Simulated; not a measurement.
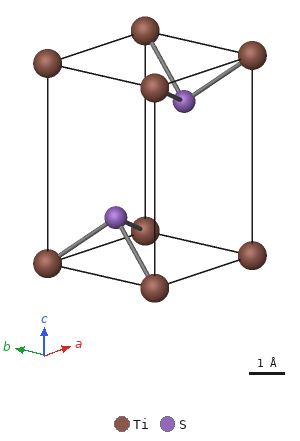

Normal modes of solid TiS₂, space group P-3m1 (No. 164), at the zone centre. Style: ball-and-stick. Shown: the cell of the calculation, from a free direction.

Level of theory: DFT PBE, scalar-relativistic, plane waves, PAW.

The input:
```yaml
crystal:
  lattice:
    - [3.4098465999, 2.9e-09, 0.0]
    - [-1.7049233025, 2.953013777, 0.0]
    - [0.0, 0.0, 6.5740836436]
  atoms:
    - { symbol: Ti, position: [0.0, 0.0, 0.0] }
    - { symbol: S, position: [0.3333333333, 0.6666666667, 0.2165772136] }
    - { symbol: S, position: [0.6666666667, 0.3333333333, 0.7834227864] }
basis:
  ecutwfc: 420
kpoints:
  mp_grid: { grid: [18, 18, 8] }
hamiltonian:
  xc: pbe
scf:
  occupations: { method: fermi_dirac, width: 0.15 }
output:
  eigenvalues: true
phonons:
  method: dfpt
  eigenvectors: true
  qmesh: [3, 3, 1]
  temperatures: { t_max: 1000, t_step: 100 }
  qpath:
    path:
      - [[0.0, 0.0, 0.0], [0.5, 0.0, 0.0], [0.33333333, 0.33333333, 0.0], [0.0, 0.0, 0.0], [0.0, 0.0, 0.5], [0.5, 0.0, 0.5], [0.33333333, 0.33333333, 0.5], [0.0, 0.0, 0.5]]
      - [[0.5, 0.0, 0.5], [0.5, 0.0, 0.0]]
      - [[0.33333333, 0.33333333, 0.5], [0.33333333, 0.33333333, 0.0]]
    npoints: 8
```

Command:
```bash
dft run input.yaml --threads 1 --pin off --max-ram 2560MiB --backend cpu --events-out ev --progress --plain --runs-dir out
```

The frequencies depend somewhat on the k-mesh and the smearing.

**Which optical modes does it have, at what frequencies, and is it stable there?**

The calculation's cell holds 3 atoms, so there are 6 optical modes, in 4 levels. The optical modes span E_u + E_g + A₁g + A₂u. No level is unstable.

```
level  symmetry  frequency (cm⁻¹)         activity
    1       E_u               141  infrared-active
    2       E_g               233     Raman-active
    3       A₁g               318     Raman-active
    4       A₂u               359  infrared-active
```

In this calculation the crystal has no gap, so free carriers would screen its infrared response.

The displacement patterns (one member of each degenerate set):

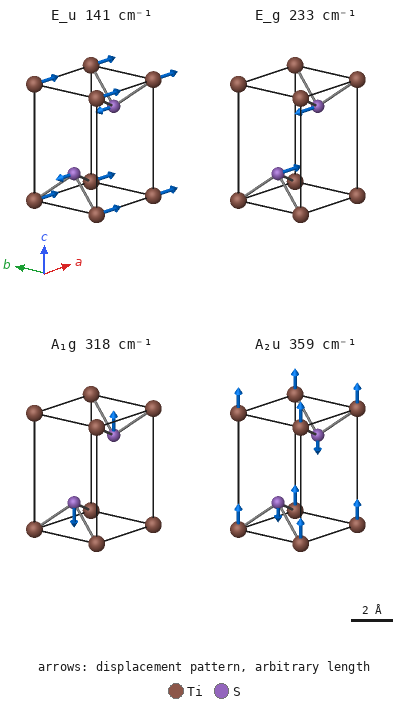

Limits of the set-up: without a dispersion correction the spacing of layers or molecules that only dispersion holds together is unreliable.

Cost: the PBE phonon run behind this took 36 min of wall time on one thread of Intel Xeon 6975P-C (Granite Rapids), with a peak memory of 2.5 GiB. The host was shared, and the program was a development build.
